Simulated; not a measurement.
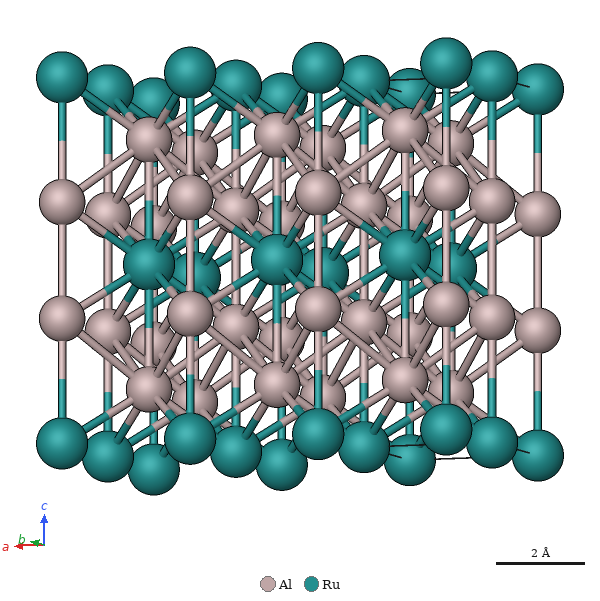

Reference structure: solid Al2Ru (set up in I4/mmm). Style: ball-and-stick. Shown: the cell of the calculation, repeated 3 × 2 × 1 with one cell outlined, from a free direction.

Computed with DFT r2SCAN, scalar-relativistic, plane waves, PAW. (plane-wave cutoff 500 eV; k-point mesh 12 × 12 × 4; occupations gaussian; smearing width 0.1 eV; no spin polarisation)

The variant: Biaxial strain in the a–b plane, −2.0 %, is applied. The c axis and the atoms are relaxed.

### Predict the response.

Energy change: +12.3 meV per atom. The pressure goes from 0.0 to 4.9 GPa. The principal stresses (compression positive) are 0.0 GPa along c and 7.4 GPa across it. The metal becomes gapped: the gap on the k-mesh opens to 0.03 eV. The volume changes by −2.3 %, with a = b 3.122 → 3.059 Å (−2.0 %), c 8.445 → 8.591 Å (+1.7 %). The largest moves relative to the cell, 0.012 Å, are those of Al atoms. Ru stays in place. Among the bonded contacts that change: Al–Ru 2.879 → 2.941 Å, Al–Ru 2.584 → 2.552 Å, Al–Al 2.689 → 2.683 to 2.709 Å. The space group stays I4/mmm (No. 139).

The changed structure in the same view:

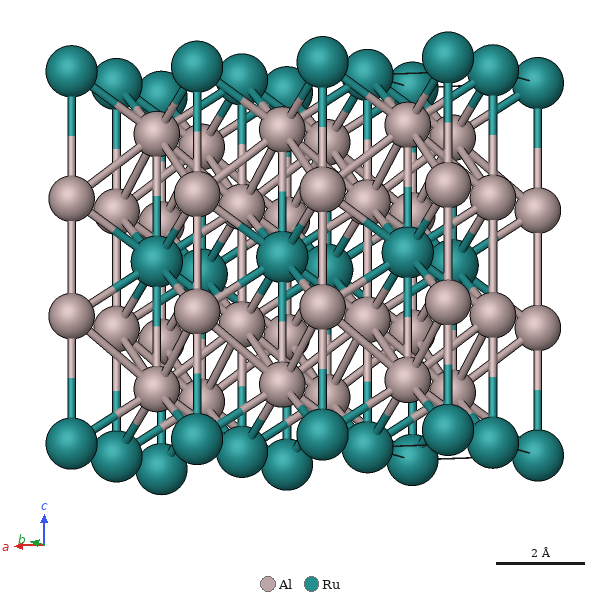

Wall-clock times with 6 atoms in the input, where recorded: r2SCAN single point, 28 s on one thread of Intel Xeon Platinum 8375C (Ice Lake); r2SCAN cell relaxation, 3.3 min on one thread of Intel Xeon at 2.5 GHz (Skylake/Cascade Lake). This isn't a like-for-like benchmark. The hosts were shared, and the program was a development build.
